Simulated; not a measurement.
```xyz
32
Lattice="-4.4173 -4.4173 4.4173 4.4173 -4.4173 -4.4173 4.4173 4.4173 4.4173" Properties=species:S:1:pos:R:3 pbc="T T T"
Ta    4.4173   -2.2086    0.0000
Ta    6.6259    0.0000    0.0000
Ta    2.2086   -2.2086    2.2086
Ta    4.4173    0.0000    2.2086
Ta    2.2086   -2.2086   -2.2086
Ta    0.0000   -6.6259    0.0000
Ta    2.2086   -4.4173    0.0000
Ta    2.2086    2.2086    2.2086
Ta    0.0000   -2.2086    4.4173
Ta    2.2086    0.0000    4.4173
Ta    0.0000   -2.2086    0.0000
Ta    2.2086    0.0000    0.0000
Ta    0.0000   -4.4173    2.2086
Ta    0.0000    0.0000    6.6259
Ta   -2.2086   -2.2086    2.2086
Ta    0.0000    0.0000    2.2086
N     2.2086    2.2086    4.4173
N     0.0000    0.0000    0.0000
N     4.4173   -2.2086    2.2086
N     2.2086   -4.4173   -2.2086
N     4.4173   -2.2086   -2.2086
N    -2.2086   -2.2086    4.4173
N     0.0000    0.0000    4.4173
N     4.4173    2.2086    2.2086
N     2.2086   -2.2086    4.4173
N     0.0000   -4.4173    0.0000
N     2.2086   -2.2086    0.0000
N     4.4173    0.0000    0.0000
N     2.2086   -4.4173    2.2086
N    -2.2086   -4.4173    2.2086
N     0.0000   -2.2086    2.2086
N     2.2086    0.0000    2.2086
```

Space group Fm-3m.

All numbers below come from DFT PBE, scalar-relativistic, plane waves, PAW.

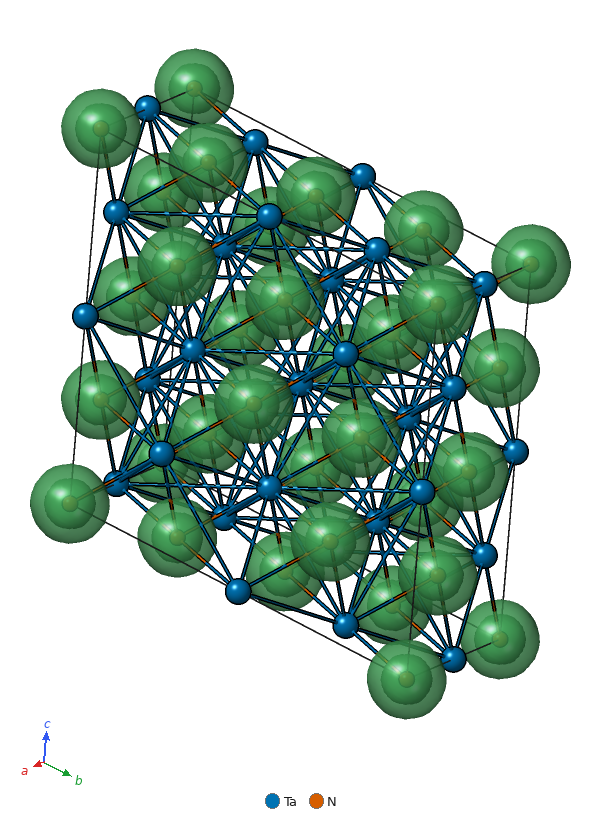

TaN. Isosurface of the electron localisation function at 0.75 (green), seen slightly off an axis. Only the valence region is drawn (cores and ρ < 0.01 e/Å³ removed). Sticks mark near contacts.

### What do the ELF domains correspond to?

The surface consists of 16 regions wrapped around N (the valence shell of each), counted in one cell of 32 atoms. Regions shared between cells count once.

Values along the shortest contacts:
Ta–N (2.21 Å): the ELF peaks at about 0.80 in the valence shell of N, 0.6 Å from its nucleus, and is about 0.15 at the midpoint: no shared electron pair shows on this line. Ta–Ta (3.12 Å): the ELF is about 0.20 at the midpoint; no shared electron pair shows on this line.

Time and hardware: a run of the PBE single point behind this (32 atoms in its input) took 2.9 s of wall time on 4 threads of AMD EPYC 9R45 (Zen 5), with a peak memory of 1.5 GiB. Launch command: `dft run input.yaml --threads 4 --pin off --max-ram 10240MiB --backend cpu --events-out ev --progress --plain --runs-dir out`. The host was shared with other jobs. The program was a development build.
